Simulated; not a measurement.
# Br: what the fields show

```
Br
1.0
     2.60966    0.00000    0.00000
     0.00000    3.27783    0.00000
     0.00000    0.00000    7.04372
Br
2
Direct
  0.00000 0.00000 0.00000
  0.50000 0.50000 0.50000
```

Space group Immm; a cell that goes back to a database of computed crystals (as listed there, or changed since), not necessarily the ambient phase; computed without spin polarisation.

Computed with an electronic-structure code, DFT PBE+D3(BJ), scalar-relativistic, plane waves, PAW.

The density is the valence pseudo-density of a PAW calculation; it isn't the true density close to the nuclei.

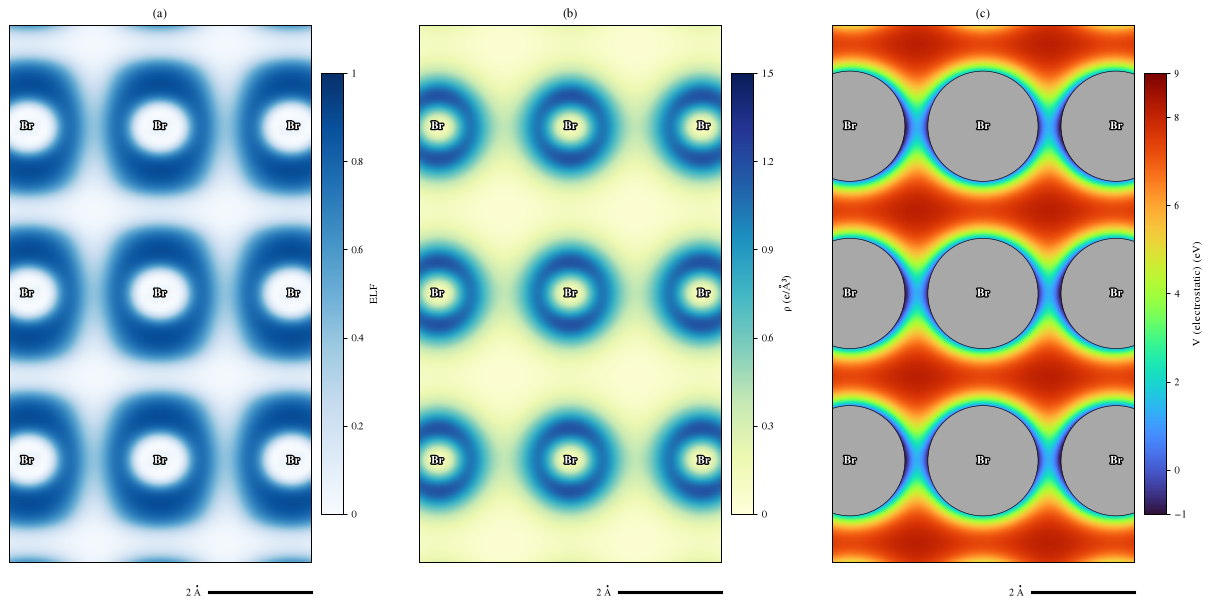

Figure 1. (a) ELF; (b) valence charge density (pseudo); (c) electrostatic potential (local pseudopotential plus Hartree) felt by an electron on the (001) plane of the conventional cell. Grey discs cover the atomic cores in the potential map.

**What do the fields say about this system?**

- Atoms in the plane: Br.
- Br–Br (2.61 Å): ρ at the midpoint is about 0.4 e/Å³; the ELF is about 0.40 at the midpoint.
- Between the atoms the lowest density in this plane is 0.04 e/Å³.
- The ELF also peaks beside Br, away from the bonds: lone-pair regions.
- Outside the cores the potential energy rises away from the atoms and is highest about 2.1 Å from the nearest atoms; its zero is arbitrary.

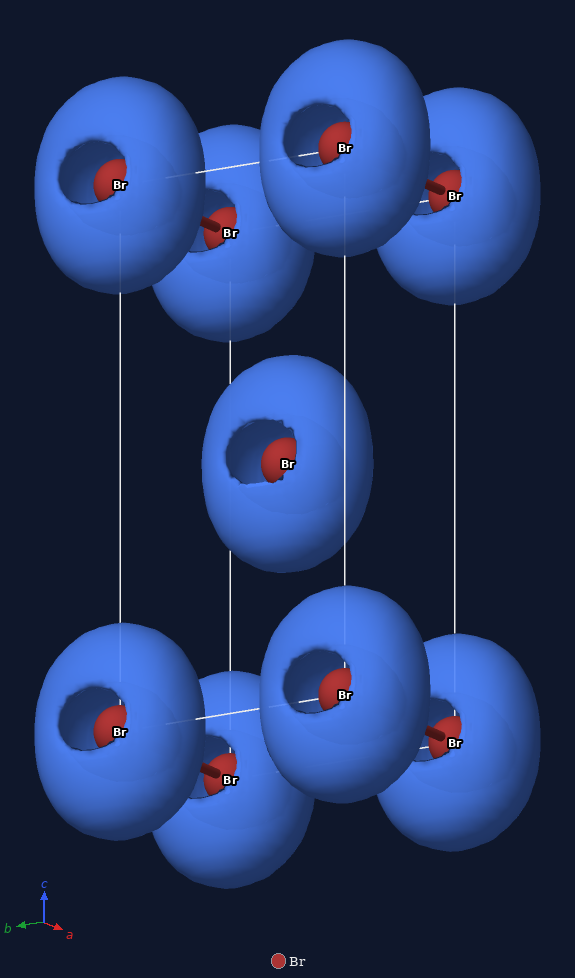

Figure 2. Isosurface of the ELF at 0.8 (blue), seen at an oblique angle. Core shells and regions of very low density are left out. Sticks mark near contacts.

**Describe the localisation domains.**

The ELF exceeds this value in two regions wrapped around Br (the valence shell of each), counted in one cell of 2 atoms. Regions shared between cells count once.

**Metal or insulator at this level of theory?**

It is gapless in this calculation (a metal or semimetal).

Run time: a run of the PBE+D3(BJ) cell relaxation behind this needed 37 s (wall time) on 4 threads of Arm Neoverse V1, with a peak memory of 0.67 GiB. Command: `dft run input.yaml --threads 4 --pin off --max-ram 9216MiB --backend cpu --events-out ev --progress --plain --runs-dir out`. The host was shared with other jobs. The program was a development build.
